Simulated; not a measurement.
# Single-point calculation of LiF

- system: LiF (P6₃mc, 4 atoms in the cell)
- method: DFT, r2SCAN, plane waves, PAW, no spin polarisation

The structure derives from a Materials Project entry. The geometry comes from this level: r2SCAN. Figures and captions count atoms from 1; the log counts them from 0 in places.

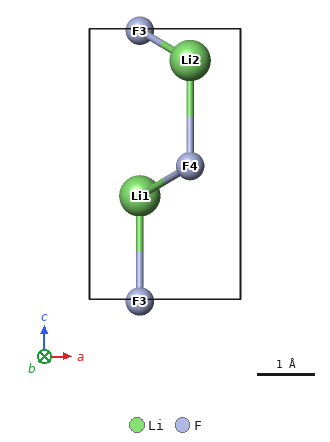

*The structure as given in the input (ball-and-stick view of the cell of the calculation, along the b axis; atoms are numbered from 1 in the order of the input).*

Near neighbours in the crystal (not all of them lie inside the picture): Li has 4 F at 1.86 to 1.87 Å; F has 4 Li at 1.86 to 1.87 Å.

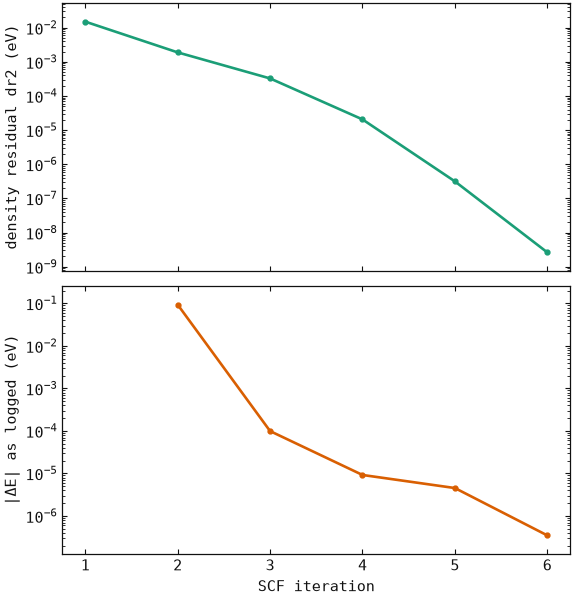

*Convergence of the self-consistent field: density residual dr2 and size of the energy change against the SCF iteration.*

The residual falls at every step.

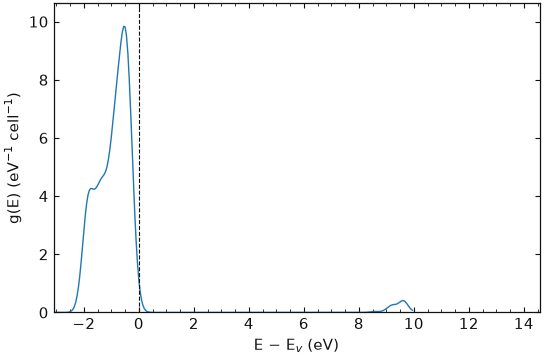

*Density of states (the curve is built from the levels of the k mesh with Gaussians 0.4 eV wide, which also blur the band edges), with energies from the valence-band top.*

There is a gap of 8.58 eV on the k-point mesh. Small ripples come from the finite k-point mesh.

The input that produced these results follows, with the program's output.

Input
```yaml
crystal:
  lattice:
    - [3.0810519408, 0.0, 0.0]
    - [-1.5405259704, 2.6682692511, 0.0]
    - [0.0, 0.0, 4.7852338528]
  atoms:
    - { symbol: Li, position: [0.3333333333, 0.6666666667, 0.3824388584] }
    - { symbol: Li, position: [0.6666666667, 0.3333333333, 0.8824388584] }
    - { symbol: F, position: [0.3333333333, 0.6666666667, 0.9925591416] }
    - { symbol: F, position: [0.6666666667, 0.3333333333, 0.4925591416] }
kpoints:
  mp_grid: { grid: [6, 6, 4] }
hamiltonian:
  xc: r2scan
scf:
  occupations: { method: fixed }
  n_extra_bands: 5
output:
  forces: true
  stress: true
  eigenvalues: true
```

Launched with:
```bash
dft run input.yaml --threads 4 --pin off --max-ram 4608MiB --backend cpu --events-out ev --progress --plain --runs-dir out
```

Output
```
scf.n_extra_bands = 5 over 10 filled bands (N_el = 20.0): the run solves 15 bands
Engine: dft, aarch64-unknown-linux-gnu
Pseudopotentials: kind: paw
Pseudopotential: Li, paw, valence charge 3, recommended cutoff 500 eV (meta_gga), Li.paw
Pseudopotential: F, paw, valence charge 7, recommended cutoff 500 eV (meta_gga), F.paw
Functional definition: r2SCAN
  parameter k0 = 0.174
  parameter k1 = 0.065
  parameter a1 = 4.9479
  exchange = r2scan_x(k0 = k0, k1 = k1, a1 = a1)
  correlation = r2scan_c
Crystal: 4 atoms, lattice volume = 39.340 Å³
Basis set: ecut = 500 eV, 977 PW (Γ), exchange–correlation on 96×96×144 points (64 copies of the dense FFT grid, shifted against one another)
Bands: 15, of which v1, the nominal top of the filled ones, is band 10 counted from 1 (9 counted from 0)
Symmetry: 12 space group operations
Space group: P63mc (ITA 186), of the structure as read, at distance tolerance 3.4e-5 Å
k-points: 21 of 144 (time reversal used)
Non-local potential: Li, projectors of the file, l = 0: 3, l = 1: 2, l = 2: 1
Non-local potential: F, projectors of the file, l = 0: 2, l = 1: 2, l = 2: 1
PAW form: soft (Blöchl's): semilocal exchange-correlation on the pseudo side does not see the compensation charge
PAW frozen core: F, regenerated for the run's functional (the file was generated under x = pbe(κ = 0.804, μ = 0.2195149727645171), c = pbe(β = 0.06672455060314922))
PAW one-centre angular grid: Li, 302 points (default); XC on 327 of its mesh's 2665 points in the sphere
PAW one-centre angular grid: F, 302 points (default); XC on 160 Gauss nodes
Initial density: superposition of atomic densities (neutral atoms: chi_scale 0, normalization atom), corrected by the library's trained network
Initial wavefunctions: pseudopotential atomic-orbital guess
Functional: x = r2scan, c = r2scan; τ floored in thin density (d = 2e-4 eV/Å³)
SCF iter   1: F=—  HF=-2036.441542 eV  |F-HF|=—  |Δ(HF+E_count)|=         —  Δρ=6.70e-3  dr2=1.51e-2  dr2_τ=6.74e-2  ethr=1.77e-3  ⟨swp⟩=4.0  Hψ=1422  notcnv=0  defer=56
preconditioner: auto → none  [insulator: Δε(μ)=8.861 eV  Ē_g=21.498 eV  n_scr=8 (ndim 8)  ℏωp=23.7 eV  f_vac=0.079  ε∞_Penn≈2.2]
SCF iter   2: F=—  HF=-2036.535104 eV  |F-HF|=—  |Δ(HF+E_count)|=   9.36e-2  Δρ=4.33e-3  dr2=1.90e-3  dr2_τ=6.27e-4  ethr=7.56e-5  ⟨swp⟩=3.0  Hψ=796  notcnv=0  defer=63
SCF iter   3: F=—  HF=-2036.535005 eV  |F-HF|=—  |Δ(HF+E_count)|=   9.93e-5  Δρ=1.46e-3  dr2=3.28e-4  dr2_τ=6.76e-5  ethr=9.51e-6  ⟨swp⟩=2.0  Hψ=467  notcnv=0  defer=63
SCF iter   4: F=—  HF=-2036.535014 eV  |F-HF|=—  |Δ(HF+E_count)|=   9.22e-6  Δρ=3.35e-4  dr2=2.07e-5  dr2_τ=3.81e-6  ethr=1.64e-6  ⟨swp⟩=2.0  Hψ=336  notcnv=0  defer=63
SCF iter   5: F=—  HF=-2036.535018 eV  |F-HF|=—  |Δ(HF+E_count)|=   4.54e-6  Δρ=4.08e-5  dr2=3.17e-7  dr2_τ=7.31e-8  ethr=1.03e-7  ⟨swp⟩=1.0  Hψ=294  notcnv=0  defer=21
SCF iter   6: F=-2036.535019 eV  HF=-2036.535019 eV  |F-HF|=1.46e-9  |Δ(HF+E_count)|=   3.49e-7  Δρ=3.28e-6  dr2=2.64e-9  dr2_τ=3.67e-10  ethr=5.00e-10  ⟨swp⟩=8.6  Hψ=1513  notcnv=0
SCF 1 converged in 6 iterations: F = -2036.535019 eV  dr2 = 2.64e-9
  greatest PAW one-centre occupation: 0.999 electrons in one spin orbital (limit 2), on the Li atom at site 1 (counted from 0), in its partial waves of l = 0
SCF converged after 6 iterations
Free energy (F): -2036.535019 eV
Harris-Foulkes:  -2036.535019 eV  (|F-HF|=1.46e-9)
Internal energy: -2036.535019 eV  (E = F + TS)
E sigma→0 (E₀):  -2036.535019 eV
Fermi energy:    -1.364774 eV
--- Per-component energies (eV) ---
  E_band       = -285.791665
  E_kinetic    = 464.445074
  E_local      = -1474.407663  (includes V_loc(G=0)·N_el)
  E_nonlocal   = 79.590039
  E_hartree    = 531.243189
  E_xc         = -181.699204
  E_vxc        = -266.237783  (∫ρ·V_xc dr)
  E_paw        = -450.248979  (= ΣΔE_a)
  E_vpaw       = -171.323919  (= ΣTr[D̂ρ^β])
  E_aug_tail   = 0.001752  (compensation charges beyond the density's cutoff)
  E_vtau       = 19.656256  (kinetic-family band-sum trace: ∫τ·v_τ [+ j·A + Jᵃ·Aᵃ] dr)
  E_ewald      = -1005.396442
  E_core_change = -0.062783  (= ΣΔE_core)
  E_smearing   = -0.000000  (= −TS)
  E_closure    = -0.000000  (closes the sum)
  Σ components = -2036.535019   (vs F -2036.535019, Δ=0.00e0)
--- Forces (eV/Å), atoms counted from 1 ---
  atom   1  Li     0.00000000     0.00000000    -0.00021450
  atom   2  Li    -0.00000000    -0.00000000    -0.00021450
  atom   3  F     -0.00000000    -0.00000000     0.00032707
  atom   4  F      0.00000000     0.00000000     0.00032707
  max |Σ_I F_I| component: 2.25e-4 eV/Å
--- Stress (GPa, compression-positive) ---
        0.038037       0.000000       0.000000
        0.000000       0.038037      -0.000000
        0.000000      -0.000000       0.032442
  P = ⅓ Tr σ = 0.0362 GPa (0.362 kbar)
--- Band table (eV; the first three rows and the last of 21) ---
  k-point 0: bands = ["-42.7472", "-42.7033", "-21.9762", "-21.7354", "-3.5652", "-1.8785", "-1.8785", "-1.5511", "-1.5511", "-1.3648", "7.2179", "11.7449", "15.0112", "18.4882", "18.4883"]
  k-point 1: bands = ["-42.7407", "-42.7097", "-21.9435", "-21.7735", "-3.2686", "-1.8310", "-1.8310", "-1.7202", "-1.5994", "-1.5994", "7.7065", "10.6657", "16.0106", "18.5168", "18.5168"]
  k-point 2: bands = ["-42.7252", "-42.7252", "-21.8611", "-21.8611", "-2.5225", "-2.5225", "-1.7154", "-1.7154", "-1.7154", "-1.7154", "8.9902", "8.9902", "17.5819", "17.5819", "18.7865"]
  k-point 20: bands = ["-42.6988", "-42.6988", "-21.7693", "-21.7693", "-2.9470", "-2.9470", "-2.7318", "-2.7318", "-1.7379", "-1.7379", "12.0083", "12.0083", "13.2317", "13.2317", "18.4888"]
```

Key numbers

- outcome: converged
- space group (tolerance 0.01 Å): P6₃mc (186)
- electrons treated: 20
- free energy: −2036.5350 eV
- Fermi energy: −1.365 eV
- gap on the k-point mesh: 8.58 eV
- pressure: 0.04 GPa
- largest force (length of the vector): under 0.001 eV/Å
- hardware: 4 threads of Arm Neoverse N1, 60 GiB of memory available, shared host
- wall time: 1.7 s (CPU time 5.3 s)
- peak memory: 0.44 GiB
